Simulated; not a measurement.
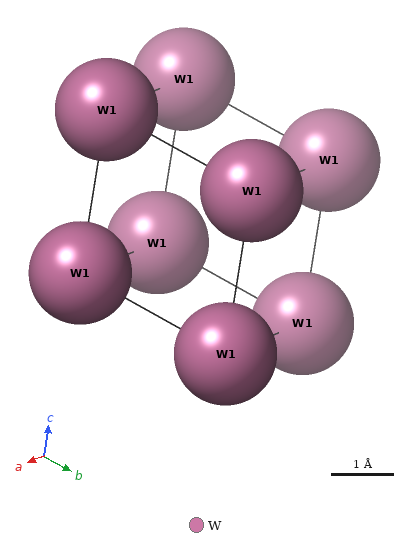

**Figure 1.** The structure (spheres-only view of the cell of the calculation, seen slightly off an axis; atoms are numbered from 1 in the order of the input). An atom can appear more than once, as a periodic image.

**Mending a single-point calculation on W**

System: W (1 atom in the cell).
Method of run 1: DFT, PBE, plane waves, PAW.

The structure derives from an entry of the Crystallography Open Database. Text and figures count atoms from 1; the logs count them from 0 in places.

### The input, run 1
```yaml
crystal:
  lattice:
    - [-1.5440259427, 1.5440259427, 1.5679026326]
    - [1.5440259427, -1.5440259427, 1.5679026326]
    - [1.5440259427, 1.5440259427, -1.5679026326]
  atoms:
    - { symbol: W, position: [0.0, 0.0, 0.0] }
basis:
  ecutwfc: 420
kpoints:
  mp_grid: { grid: [26, 26, 26] }
hamiltonian:
  xc: pbe
scf:
  occupations: { method: gaussian, width: 0.15 }
  NELM: 400
  max_iter: 60
output:
  forces: true
  eigenvalues: true
  stress: true
```

Command:
```bash
dft run input.yaml --threads 2 --pin off --max-ram 5120MiB --backend cpu --events-out ev --progress --plain --runs-dir out
```

Hardware: 2 threads of AMD EPYC (Zen 3), 32 GiB of memory available, shared host.

### Output (run 1)
```
Error: YAML parse error: error: line 16 column 3: unknown field `NELM`, expected one of max_iter, algorithm, n_extra_bands, self_checks, convergence, lower_state_search, omitted_lower_state_checks, lower_solution_reach, mixing, occupations, eigensolver, initial_density, exx
  --> <input>:16:3
   |
14 | scf:
15 |   occupations: { method: gaussian, width: 0.15 }
16 |   NELM: 400
   |   ^ unknown field `NELM`, expected one of max_iter, algorithm, n_extra_bands, self_checks, convergence, lower_state_search, omitted_lower_state_checks, lower_solution_reach, mixing, occupations, eigensolver, initial_density, exx
17 |   max_iter: 60
18 | output:
   |
```

What went wrong, and how is the input to be mended?

Answer. The input was spoiled on purpose: a keyword of another program (`scf.NELM`). The program refused the input: “YAML parse error: error: line 16 column 3: unknown field `NELM`, expected one of max_iter, algorithm, n_extra_bands, self_checks, convergence, lower_state_search, omitted_lower_state_checks, lower_solution_reach, mixing, occupations, eigensolver, initial_density, exx --> <input>:16:3 | 14 | scf: 15 | occupations: { …”

A run of the same system that converges differs from this input as follows (lines with − go, lines with + come):
```diff
-  NELM: 400
-  max_iter: 60
```

### Output, shortened to warnings, some set-up lines, iterations and results (run 2)
```
Basis set: ecut = 420 eV, 321 PW (Γ), exchange–correlation on 36×36×36 points (8 copies of the dense FFT grid, shifted against one another)
Symmetry: 16 space group operations
k-points: 1330 of 17576
Initial density: superposition of atomic densities (neutral atoms: chi_scale 0, normalization atom), corrected by the library's trained network
[...]
SCF iter   1: F=—  HF=-10384.729998 eV  |F-HF|=—  |Δ(HF+E_count)|=         —  Δρ=1.84e-3  dr2=1.42e-4  ethr=1.77e-3  ⟨swp⟩=5.0  Hψ=77075  notcnv=0
SCF iter   2: F=—  HF=-10384.729709 eV  |F-HF|=—  |Δ(HF+E_count)|=   2.89e-4  Δρ=9.52e-4  dr2=3.89e-5  ethr=1.02e-6  ⟨swp⟩=2.5  Hψ=34341  notcnv=0
SCF iter   3: F=—  HF=-10384.729744 eV  |F-HF|=—  |Δ(HF+E_count)|=   3.49e-5  Δρ=2.91e-4  dr2=1.08e-5  ethr=2.78e-7  ⟨swp⟩=2.0  Hψ=23884  notcnv=0
SCF iter   4: F=—  HF=-10384.729740 eV  |F-HF|=—  |Δ(HF+E_count)|=   3.97e-6  Δρ=1.53e-4  dr2=2.94e-6  ethr=7.75e-8  ⟨swp⟩=2.0  Hψ=21301  notcnv=0
SCF iter   5: F=—  HF=-10384.729738 eV  |F-HF|=—  |Δ(HF+E_count)|=   1.35e-6  Δρ=3.33e-5  dr2=1.36e-7  ethr=2.10e-8  ⟨swp⟩=2.0  Hψ=22764  notcnv=0
SCF iter   6: F=-10384.729738 eV  HF=-10384.729738 eV  |F-HF|=7.46e-9  |Δ(HF+E_count)|=   5.50e-8  Δρ=8.76e-6  dr2=9.35e-9  ethr=7.14e-10  ⟨swp⟩=5.0  Hψ=62064  notcnv=0
SCF 1 converged in 6 iterations: F = -10384.729738 eV  dr2 = 9.35e-9
SCF converged after 6 iterations
Free energy (F): -10384.729738 eV
Harris-Foulkes:  -10384.729738 eV  (|F-HF|=7.46e-9)
Internal energy: -10384.725014 eV  (E = F + TS)
E sigma→0 (E₀):  -10384.727376 eV
Entropy (-TS):   -0.004724 eV (-4.724 meV/atom)
Fermi energy:    24.181575 eV
--- Per-component energies (eV) ---
  E_band       = -60.545322
  E_kinetic    = 453.589307
  E_local      = -557.879748  (includes V_loc(G=0)·N_el)
  E_nonlocal   = 0.687924
  E_hartree    = 204.396281
  E_xc         = -268.204188
  E_vxc        = -240.464319  (∫ρ·V_xc dr)
  E_paw        = -8562.764180  (= ΣΔE_a)
  E_vpaw       = -125.268317  (= ΣTr[D̂ρ^β])
  E_aug_tail   = -0.000058  (compensation charges beyond the density's cutoff)
  E_ewald      = -1654.550352
  E_smearing   = -0.004724  (= −TS)
  E_closure    = -0.000000  (closes the sum)
  Σ components = -10384.729738   (vs F -10384.729738, Δ=0.00e0)
--- Forces (eV/Å), atoms counted from 1 ---
  atom   1  W      0.00000000     0.00000000    -0.00000000
  max |Σ_I F_I| component: 7.89e-31 eV/Å
--- Stress (GPa, compression-positive) ---
       28.990946       0.000000       0.000000
        0.000000      28.990946       0.000000
        0.000000       0.000000      23.171207
  P = ⅓ Tr σ = 27.0510 GPa (270.510 kbar)
```

### The two runs side by side

| quantity | run 1 | run 2 |
| --- | --- | --- |
| outcome | refused | converged |
| free energy per atom (eV) | – | −10384.7297 |
| gap on the mesh (eV) | – | 0.00 |
| pressure (GPa) | – | 27.05 |
| volume per atom (Å³) | – | 14.95 |
| largest force (eV/Å) | – | 0.000 |
| SCF iterations | – | 6 |
| irreducible k-points | – | 1330 |
| plane waves at Γ | – | 321 |

Notes on run 2: Spin–orbit coupling is left out, which matters for W. The cell is under a pressure of 27 GPa at this level, so it is not at its volume of zero pressure.
